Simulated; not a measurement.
ZnGa4Sb4 (slab, 9 atoms in the cell), run with an electronic-structure code.

```
crystal:
  lattice:
    - [4.3212908977, 0.0, 0.0]
    - [0.0, 6.1112281945, 0.0]
    - [0.0, 0.0, 25.4819363465]
  atoms:
    - { symbol: Ga, position: [0.5, 0.5, 0.3335696269] }
    - { symbol: Sb, position: [0.0, 0.25, 0.3335696269] }
    - { symbol: Ga, position: [0.0, 0.0, 0.4183608853] }
    - { symbol: Sb, position: [0.5, 0.75, 0.4183608853] }
    - { symbol: Ga, position: [0.5, 0.4978101694, 0.5058537515] }
    - { symbol: Sb, position: [0.0, 0.2407386063, 0.5046648896] }
    - { symbol: Ga, position: [0.0, 0.0223767114, 0.5999984621] }
    - { symbol: Sb, position: [0.5, 0.7273220595, 0.5970014735] }
    - { symbol: Zn, position: [0.0, 0.433472091, 0.6181644311] }
basis:
  ecutwfc: 420
kpoints:
  mp_grid: { grid: [7, 5, 1] }
hamiltonian:
  xc: pbesol
scf:
  occupations: { method: gaussian, width: 0.1 }
  max_iter: 5
output:
  forces: true
  eigenvalues: true
efield:
  axis: 3
  dipole_correction: true
  ramp_width: 0.04
```

Launched with:
```bash
dft run input.yaml --threads 2 --pin off --max-ram 5120MiB --backend cpu --events-out ev --progress --plain --runs-dir out
```

### Will this run converge, and how?

Not converged after 5 iterations. The residual is still falling at the last step (down to 2.2 × 10⁻⁴). The input holds a fault, too few SCF iterations: scf.max_iter set to 5.

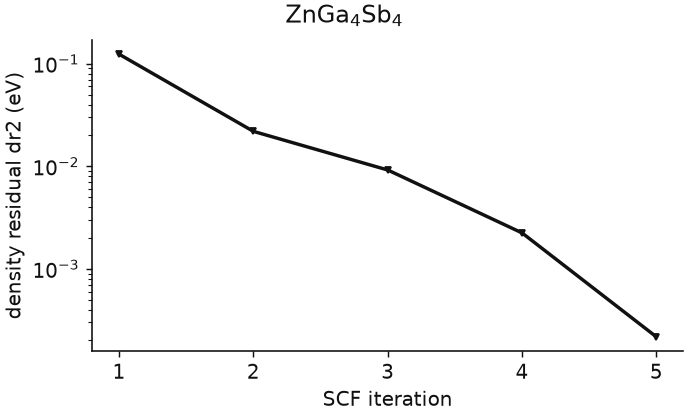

SCF iterations of a calculation: density residual dr2. The starting density is a sum of atomic densities corrected by a trained network.

Cost: the run behind this (9 atoms in its input) lasted 18 s of wall time on 2 threads of Intel Xeon 6975P-C (Granite Rapids), with a peak memory of 1.1 GiB. The host was shared, and the program was a development build.
